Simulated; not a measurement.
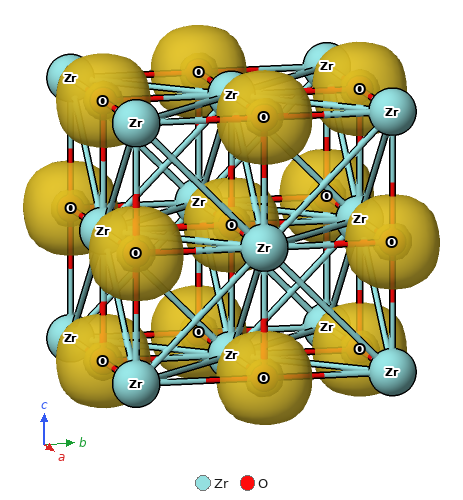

*ZrO. Isosurface of the electron localisation function at 0.65 (yellow), seen slightly off an axis. Core shells and regions of very low density are left out. Sticks mark near contacts.*

Space group Fm-3m.

These are results of DFT PBEsol, scalar-relativistic, plane waves, PAW, not measurements.

The calculation's input:

```
crystal:
  lattice:
    - [0.0, 2.269658744, 2.269658744]
    - [2.269658744, 0.0, 2.269658744]
    - [2.269658744, 2.269658744, 0.0]
  atoms:
    - { symbol: Zr, position: [0.0, 0.0, 0.0] }
    - { symbol: O, position: [0.5, 0.5, 0.5] }
basis:
  ecutwfc: 420
kpoints:
  mp_grid: { grid: [16, 16, 16] }
hamiltonian:
  xc: pbesol
scf:
  occupations: { method: gaussian, width: 0.1 }
output:
  forces: true
  stress: true
  eigenvalues: true
  write_density: true
  write_potential: true
  elf: true
  volumetric_format: npy
relax:
  adjacent_minimum: "off"
  f_tol: 0.005
  max_steps: 80
  cell: { stress_tol: 0.05 }
```

Command:

```sh
dft run input.yaml --threads 2 --pin off --max-ram 5120MiB --backend cpu --events-out ev --progress --plain --runs-dir out
```

Below, planes, directions and counts refer to the conventional cell (a = 4.54 Å, b = 4.54 Å, c = 4.54 Å, α = 90.00°, β = 90.00°, γ = 90.00°).

The fields are those of the relaxed geometry.

Question: What do the ELF domains correspond to?

Answer: The ELF exceeds this value in four regions wrapped around O (the valence shell of each), counted in one cell of 8 atoms. Any copies at cell faces, edges or corners count once. Profiles from the grid: Zr–O (2.27 Å): the ELF peaks at about 0.80 in the valence shell of O, 0.6 Å from its nucleus, and drops to about 0.10 between the two atoms: no localised pair shows between them. Zr–Zr (3.21 Å): the ELF is about 0.15 at the midpoint: no shared electron pair shows on this line.

Run time: a run of the PBEsol cell relaxation behind this (2 atoms in its input) took 7.3 s on 2 threads of Arm Neoverse V1, with a peak memory of 0.35 GiB. The host was shared, so the time is rough. The program was a development build.
